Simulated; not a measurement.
## Single-point calculation of GaP (part 2 of 2)

GaP (slab, 24 atoms in the cell); DFT PBEsol, scalar-relativistic, plane waves, PAW, no spin polarisation; cutoff 420 eV, 5×4×1 k-mesh, Gaussian smearing of 0.05 eV. The structure derives from a Materials Project entry. It belongs to a series of runs on one base structure; here: (1 1 1) slab cut from the bulk.

### Output, continued
```
  k-point 1: bands = ["-14.9080", "-14.9028", "-14.8939", "-14.7803", "-14.7736", "-14.6301", "-14.5998", "-14.5868", "-14.5794", "-14.5752", "-14.5606", "-14.5394", "-14.5188", "-14.5107", "-14.4986", "-14.4901", "-14.4870", "-14.4813", "-14.4661", "-14.4550", "-14.4489", "-14.4470", "-14.4397", "-14.4339", "-14.4280", "-14.4247", "-14.4181", "-14.4075", "-14.4062", "-14.4014", "-14.3973", "-14.3948", "-14.3894", "-14.3800", "-14.3745", "-14.3591", "-14.3546", "-14.3509", "-14.3463", "-14.3392", "-14.3230", "-14.3212", "-14.3196", "-14.3188", "-14.3116", "-14.3011", "-14.2843", "-14.2790", "-14.2722", "-14.2609", "-14.2539", "-14.2324", "-14.2140", "-14.1839", "-14.1740", "-14.1099", "-14.0963", "-14.0703", "-14.0021", "-13.9931", "-12.0472", "-11.3683", "-10.7937", "-10.4607", "-10.2720", "-10.0903", "-9.7535", "-9.6521", "-9.4779", "-9.3133", "-8.9758", "-8.7356", "-6.6405", "-6.2987", "-6.2638", "-6.1210", "-5.9307", "-5.7394", "-5.6354", "-5.4726", "-4.9187", "-4.4073", "-4.0068", "-3.5637", "-3.4246", "-3.2362", "-3.1437", "-2.9565", "-2.7126", "-2.5161", "-2.3845", "-2.3395", "-2.2173", "-2.0678", "-1.9971", "-1.7537", "-1.6699", "-1.6347", "-1.5363", "-1.3111", "-1.2474", "-0.9602", "-0.7629", "-0.5322", "-0.3516", "-0.1903", "0.0462", "0.3353", "0.5989", "0.9297", "1.0723", "1.3449", "2.4150", "2.6584", "2.7535", "2.9551", "3.0277", "3.0975", "3.3643", "3.5652", "3.7459", "3.9550", "4.0571", "4.2828", "4.3771", "4.4058", "4.4828", "4.5847", "4.6402", "4.7390", "4.7988", "4.9750"]
  k-point 2: bands = ["-14.9079", "-14.9032", "-14.8936", "-14.7803", "-14.7738", "-14.6305", "-14.5993", "-14.5860", "-14.5789", "-14.5761", "-14.5602", "-14.5387", "-14.5137", "-14.5103", "-14.5010", "-14.4958", "-14.4873", "-14.4816", "-14.4653", "-14.4551", "-14.4514", "-14.4445", "-14.4420", "-14.4327", "-14.4280", "-14.4256", "-14.4159", "-14.4092", "-14.4063", "-14.4016", "-14.3969", "-14.3938", "-14.3893", "-14.3803", "-14.3734", "-14.3604", "-14.3553", "-14.3515", "-14.3469", "-14.3373", "-14.3223", "-14.3216", "-14.3215", "-14.3189", "-14.3120", "-14.3002", "-14.2841", "-14.2774", "-14.2725", "-14.2618", "-14.2538", "-14.2325", "-14.2138", "-14.1839", "-14.1739", "-14.1096", "-14.0960", "-14.0714", "-14.0018", "-13.9932", "-11.5517", "-11.5114", "-10.9830", "-10.8151", "-10.2581", "-10.1641", "-9.9519", "-9.6728", "-9.4465", "-9.2181", "-9.1400", "-8.7109", "-6.5130", "-6.2366", "-6.0380", "-5.9485", "-5.6496", "-5.4837", "-5.3416", "-4.8787", "-4.3858", "-4.1770", "-3.9914", "-3.8892", "-3.6708", "-3.5615", "-3.3710", "-2.9022", "-2.8825", "-2.7854", "-2.6670", "-2.4921", "-2.4751", "-2.3899", "-2.2892", "-2.1583", "-1.8079", "-1.6049", "-1.5471", "-1.4679", "-1.3170", "-1.0067", "-0.8005", "-0.5176", "-0.3625", "-0.2108", "-0.0483", "0.2041", "0.4618", "0.9247", "1.0938", "1.3859", "2.1039", "2.8730", "3.0464", "3.1223", "3.3526", "3.4259", "3.5089", "3.7578", "3.8853", "3.9819", "4.1590", "4.2908", "4.3987", "4.4943", "4.5514", "4.6706", "4.7591", "4.8439", "4.9229", "5.0438"]
  k-point 10: bands = ["-14.9086", "-14.9026", "-14.8940", "-14.7803", "-14.7734", "-14.6308", "-14.6006", "-14.5883", "-14.5805", "-14.5727", "-14.5613", "-14.5435", "-14.5183", "-14.5120", "-14.4966", "-14.4881", "-14.4866", "-14.4804", "-14.4673", "-14.4613", "-14.4507", "-14.4455", "-14.4378", "-14.4331", "-14.4279", "-14.4206", "-14.4158", "-14.4118", "-14.4070", "-14.4028", "-14.3980", "-14.3935", "-14.3879", "-14.3796", "-14.3769", "-14.3588", "-14.3534", "-14.3501", "-14.3465", "-14.3386", "-14.3228", "-14.3212", "-14.3201", "-14.3171", "-14.3126", "-14.3011", "-14.2809", "-14.2794", "-14.2752", "-14.2586", "-14.2554", "-14.2322", "-14.2140", "-14.1838", "-14.1736", "-14.1105", "-14.0960", "-14.0691", "-14.0021", "-13.9932", "-11.7748", "-11.1432", "-10.7616", "-10.5363", "-10.4113", "-10.2165", "-9.9382", "-9.9085", "-9.6148", "-9.4923", "-9.0035", "-8.9029", "-6.4914", "-6.4081", "-6.2480", "-5.9161", "-5.7823", "-5.5379", "-5.2834", "-5.1673", "-4.9373", "-4.6499", "-3.7210", "-3.5939", "-3.3691", "-3.1910", "-2.8534", "-2.7517", "-2.6541", "-2.4671", "-2.3732", "-2.2201", "-2.1166", "-2.0305", "-1.9751", "-1.8228", "-1.7251", "-1.5826", "-1.5225", "-1.2605", "-1.1378", "-0.8564", "-0.7996", "-0.6798", "-0.3383", "-0.2716", "-0.1104", "0.4092", "0.4425", "0.7917", "1.0906", "1.2291", "2.1512", "2.2420", "2.4853", "2.5801", "2.8512", "3.1013", "3.1855", "3.3648", "3.4153", "3.6954", "3.8611", "3.9959", "4.1145", "4.2186", "4.2768", "4.3774", "4.4765", "4.6699", "4.8064", "4.8742"]
```

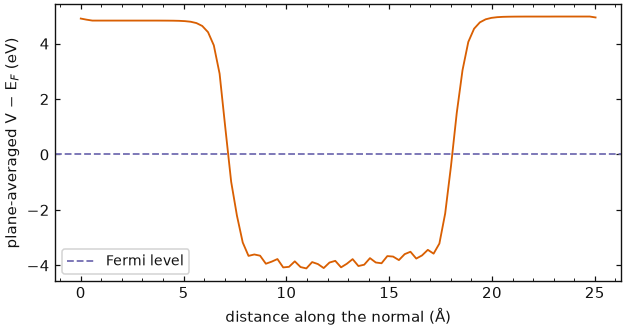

Fig. 1: Plane average of the electrostatic potential energy of an electron across the cell, from the Fermi level. The vacuum level lies 4.97 eV above the Fermi level on the upper side and 4.83 eV on the lower.

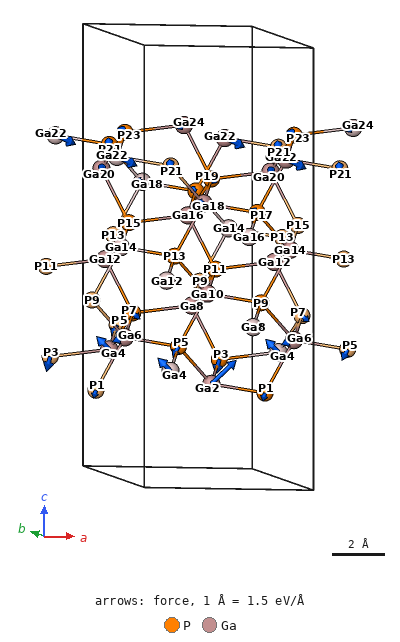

Fig. 2: Forces on the atoms as blue arrows (ball-and-stick view of the cell of the calculation, with the vacuum cut short, seen slightly off an axis; neighbours outside the cell are drawn fainter; atoms are numbered from 1 in the order of the input); the smallest are left out. The largest act on Ga2 (2.06 eV/Å); Ga22 (1.53 eV/Å); Ga4 (1.16 eV/Å); P3 (0.97 eV/Å), among others. The geometry is not a stationary point of this energy.

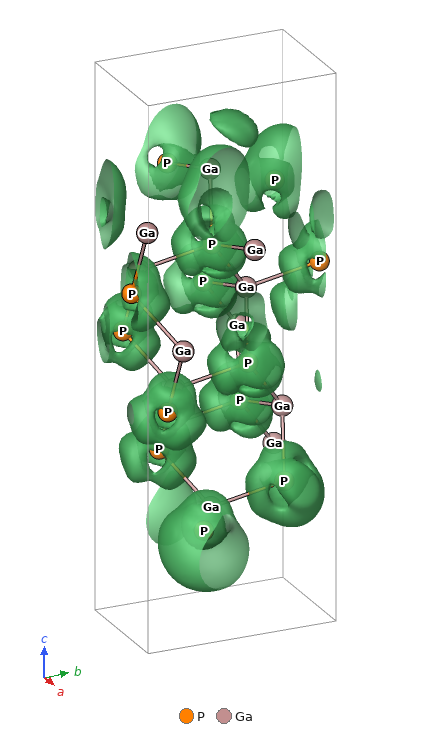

Fig. 3: Isosurface of the electron localisation function at 0.75 (green), seen slightly off an axis. Only the valence region is drawn (cores and ρ < 0.01 e/Å³ removed). Sticks mark near contacts. Values along some short contacts: Ga–P (2.35 Å): the ELF is about 0.75 at the midpoint. The fields are those of the smooth PAW valence density.

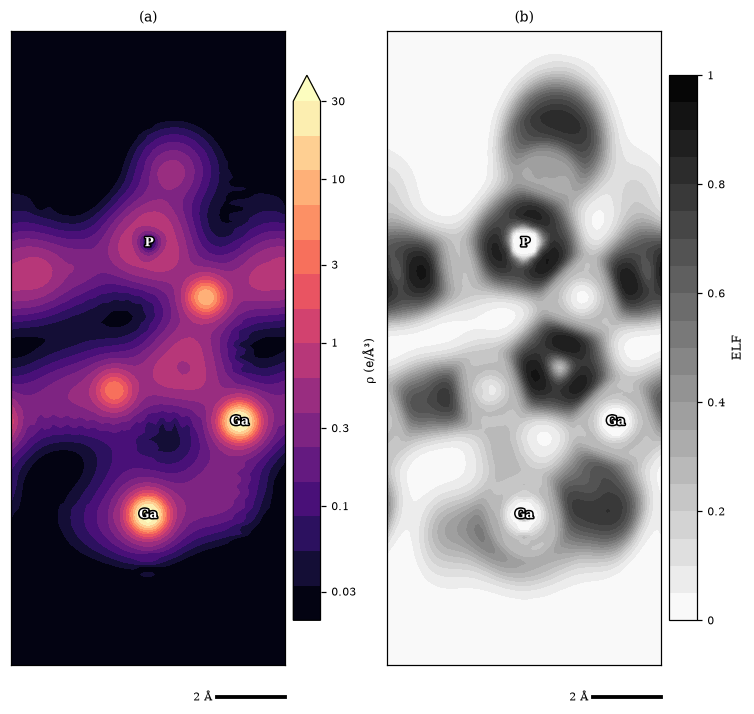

Fig. 4: (a) valence charge density (pseudo); (b) ELF on the (100) plane of the calculation cell, a cut from vacuum to vacuum. The density dies away to nearly zero in the vacuum. The strong features right at Ga lie inside the PAW spheres (semicore, d or f shells) and say nothing about bonding.

This output came from the following input.

### Input
```yaml
crystal:
  lattice:
    - [6.6385697798, 0.0, 0.0]
    - [-3.3192848899, 6.6027278452, 0.0]
    - [0.0, 0.0, 25.3177248937]
  atoms:
    - { symbol: P, position: [0.8378852142, 0.3424370951, 0.2962351488] }
    - { symbol: Ga, position: [0.562301681, 0.4579366954, 0.3053709994] }
    - { symbol: P, position: [0.7334917523, 0.8003168379, 0.3324527716] }
    - { symbol: Ga, position: [0.1245748858, 0.9158164382, 0.3415886223] }
    - { symbol: P, position: [0.2957649571, 0.2581965808, 0.3686703945] }
    - { symbol: Ga, position: [0.0201814238, 0.373696181, 0.3778062452] }
    - { symbol: P, position: [0.1913714951, 0.7160763236, 0.4048880174] }
    - { symbol: Ga, position: [0.5824546286, 0.8315759238, 0.4140238681] }
    - { symbol: P, position: [0.7536446999, 0.1739560664, 0.4411056403] }
    - { symbol: Ga, position: [0.4780611667, 0.2894556667, 0.450241491] }
    - { symbol: P, position: [0.649251238, 0.6318358093, 0.4773232632] }
    - { symbol: Ga, position: [0.0403343714, 0.7473354095, 0.4864591139] }
    - { symbol: P, position: [0.2115244427, 0.0897155521, 0.5135408861] }
    - { symbol: Ga, position: [0.9359409095, 0.2052151523, 0.5226767368] }
    - { symbol: P, position: [0.1071309808, 0.5475952949, 0.549758509] }
    - { symbol: Ga, position: [0.4982141142, 0.6630948952, 0.5588943597] }
    - { symbol: P, position: [0.6694041855, 0.0054750377, 0.5859761319] }
    - { symbol: Ga, position: [0.3938206523, 0.120974638, 0.5951119826] }
    - { symbol: P, position: [0.5650107236, 0.4633547806, 0.6221937548] }
    - { symbol: Ga, position: [0.9560938571, 0.5788543808, 0.6313296055] }
    - { symbol: P, position: [0.1272839284, 0.9212345234, 0.6584113777] }
    - { symbol: Ga, position: [0.8517003952, 0.0367341236, 0.6675472284] }
    - { symbol: P, position: [0.0228904664, 0.3791142662, 0.6946290006] }
    - { symbol: Ga, position: [0.4139735999, 0.4946138665, 0.7037648512] }
basis:
  ecutwfc: 420
kpoints:
  mp_grid: { grid: [5, 4, 1] }
hamiltonian:
  xc: pbesol
scf:
  occupations: { method: gaussian, width: 0.05 }
output:
  forces: true
  stress: true
  eigenvalues: true
  write_density: true
  write_potential: true
  elf: true
  volumetric_format: npy
efield:
  axis: 3
  dipole_correction: true
  ramp_width: 0.04
```

Run as:
```bash
dft run input.yaml --threads 2 --pin off --max-ram 5120MiB --backend cpu --events-out ev --progress --plain --runs-dir out
```

### Summary

- outcome: converged
- electrons treated: 216
- free energy: −53799.2874 eV
- work function, top face: 4.97 eV
- work function, bottom face: 4.83 eV
- Fermi energy: 0.414 eV
- gap on the k-point mesh: none (metallic)
- work function (upper face): 4.97 eV
- largest force (length of the vector): 2.055 eV/Å
- hardware: 2 threads of Intel Xeon (Granite Rapids), 192 GiB of memory available, shared host
- wall time: 84 s (CPU time 2.8 min)
- peak memory: 2.4 GiB

The program warns: the exchange-correlation potential is rough where the density is thin.
